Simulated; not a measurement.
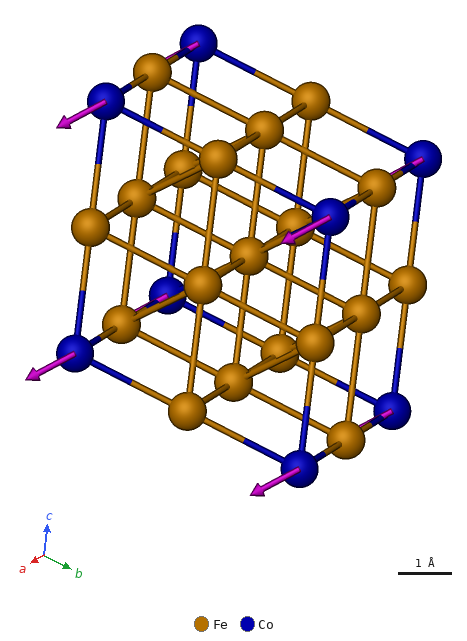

Solid Fe$_{7}$Co (Im-3m): the whole Co sublattice is shifted rigidly, towards the nearest copy of atom 1 (Fe) at 2.795 Å, all else fixed. The picture shows the reference cell. The purple arrows give the direction of positive displacement. A ball-and-stick model of the cell of the calculation, seen slightly off an axis.

All numbers below come from DFT PBEsol, scalar-relativistic, plane waves, PAW. Settings: plane-wave cutoff 420 eV; k-point mesh 10 × 10 × 10; occupations gaussian; smearing width 0.15 eV; collinear spin. Energies (free energies at the smearing named) are counted from the relaxed crystal.

```
CELL_PARAMETERS angstrom
-2.79477 2.79477 2.79477
2.79477 -2.79477 2.79477
2.79477 2.79477 -2.79477
ATOMIC_POSITIONS crystal
Fe 0.00000 0.50000 0.50000
Fe 0.50000 0.50000 0.00000
Fe 0.50000 0.00000 0.50000
Fe 0.00000 0.00000 0.50000
Fe 0.00000 0.50000 0.00000
Fe 0.50000 0.00000 0.00000
Fe 0.50000 0.50000 0.50000
Co 0.00000 0.00000 0.00000
```

What energies does the calculation give (the displacement: −0.300, −0.150, 0.000, 0.075, 0.225 Å)?

| displacement (Å) | energy change (meV/cell) |
| --- | --- |
| −0.300 | 541 |
| −0.150 | 134 |
| 0.000 | 0 |
| 0.075 | 33 |
| 0.225 | 303 |

Of the computed points the lowest is at the displacement 0.00 Å, 0 meV/cell. The end points stand at 541 meV/cell (−0.30 Å) and 303 meV/cell (0.225 Å). The curvature at zero is about 12 eV/Å² per cell. At the highest point the shortest interatomic distance is 2.26 Å, against 2.42 Å in the reference. The distortion takes the space group from Im-3m to I4mm.

The computed profile:

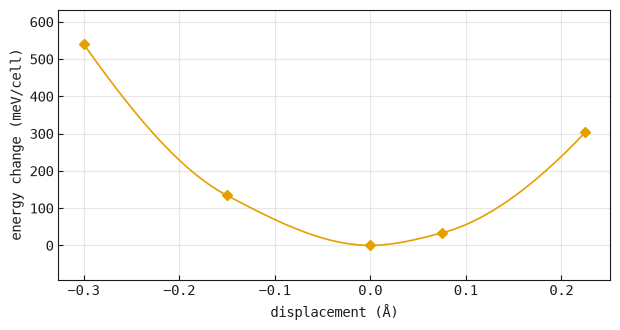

Timing: 5 of the runs behind this (PBEsol single point; inputs of 8 atoms) needed 27 to 90 s of wall time each (median 86 s), on 2 threads of Intel Xeon 6975P-C (Granite Rapids). Launch command: `dft run input.yaml --threads 2 --pin off --max-ram 5120MiB --backend cpu --events-out ev --progress --plain --runs-dir out`. The hosts were shared, so the times are rough. The program was a development build.
